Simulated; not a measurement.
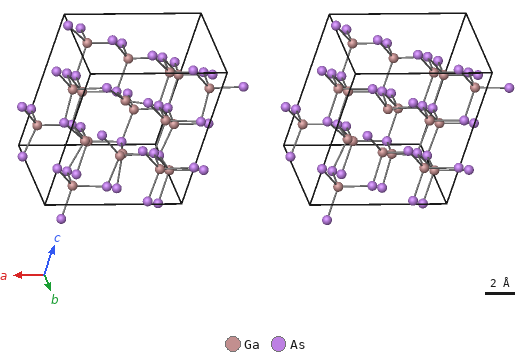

Two geometries of a defect cell of composition Ga16As15 (cell charge +1), drawn at one scale. One is the start of a relaxation, the other its converged end. The picture is a ball-and-stick view of the cell of the calculation (origin shifted), seen from a free direction.

Method: DFT PBEsol, scalar-relativistic, plane waves, PAW. Set-up: plane-wave cutoff 420 eV; k-point mesh 2 × 2 × 2; occupations gaussian; smearing width 0.02 eV; mesh shifted by (0.5, 0.5, 0.5); collinear spin; atoms relaxed in a fixed cell; force threshold 0.03 eV/Å; at most 40 steps.

Which one is relaxed?

Answer. The left one is the relaxed one. Atoms near the defect were shaken at random by about 0.03 Å in each direction, so part of the fall in energy undoes that. The atom that moves furthest is a Ga atom (0.63 Å along +c). By element the largest moves are Ga 0.63 Å, As 0.20 Å. The cell stays as it was. Near-neighbour distances that change, for instance: As–Ga 2.506 → 2.617 Å, As–Ga 2.518 → 2.413 Å, As–Ga 2.486 → 2.406 Å, As–Ga 2.533 → 2.496 Å. Among the angles between lasting bonds that change: Ga–As–Ga 114.3° → 97.7°, Ga–As–Ga 113.0° → 97.7°, Ga–As–Ga 114.5° → 99.5°. Over 11 accepted moves (12 points after the start) the energy falls by 0.233 eV per cell of the calculation. Largest force component: 0.31 eV/Å at the start, 0.019 eV/Å at the end. The line search rejected the trial step at point 9 of the run, counted from 0. The forces were under the threshold at step 2 (counted from 0), but the run went on from there. The program noted that the starting moments weren't kept. Cost: 12 min on 8 threads of Arm Neoverse V1, on a shared host, peak memory 6.4 GiB.

Limits of the set-up: the cell is charged, on a uniform background, and energies carry no finite-size correction.
